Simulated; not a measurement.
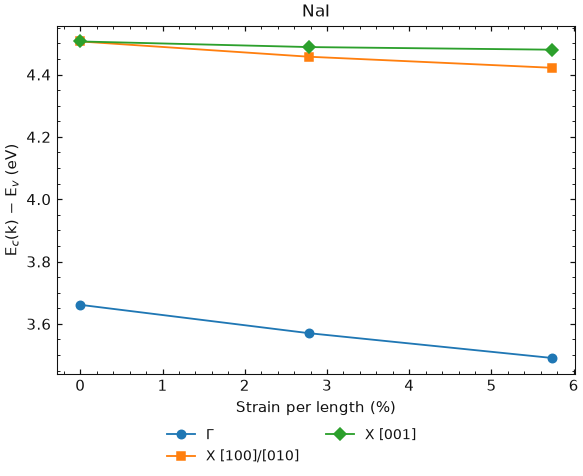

Lowest conduction level at each named k point, counted from the valence-band top at Γ.

System: rocksalt NaI, space group Fm-3m, 2 atoms in the primitive cell, relaxed with r2SCAN; unstrained, cubic a = 6.459 Å. The cell is strained along z with the other two lengths held; symmetry fixes the atoms. Points keep the names of the unstrained cell; those that the strain makes unlike carry their directions on the cubic axes x, y, z. Level of theory: PBE, built-in PAW set, no spin polarisation, no spin-orbit coupling, 8×8×8 k mesh, 420 eV cutoff, Fermi-Dirac smearing of 0.02 eV.

How does the strain split the X points of the conduction band?

Answer. Unstrained, the X points are equivalent. At +5.73 % the lowest conduction level is 4.42 eV at X [100]/[010] and 4.48 eV at X [001] above the valence top, a splitting of 0.06 eV, or 10 meV for each 1 % of strain on average.

Which of these conduction levels is lowest, and does that change?

Answer. The lowest is the one at Γ, over the whole range, so among these points the gap stays direct.

The values:
```
 strain  Γ (eV)  X [100]/[010] (eV)  X [001] (eV)
    0 %    3.66                4.51          4.51
+2.78 %    3.57                4.46          4.49
+5.73 %    3.49                4.42          4.48
```

The strain splits the threefold valence top at Γ, and levels count from its highest part. Spin-orbit coupling is left out, which matters for I. LDA, GGA and most meta-GGA functionals understate gaps. The usual form of NaI is rocksalt.

Time and hardware: 3 timed runs behind this (PBE single point; inputs of 2 atoms) needed 1.1 to 1.6 s of wall time each, on 4 threads of Arm Neoverse V1 or Arm Neoverse V2. Launch command: `dft run input.yaml --threads 4 --pin off --max-ram 5529MiB --backend cpu --events-out ev --progress --plain --runs-dir out`. The hosts were shared with other jobs. The program was a development build.
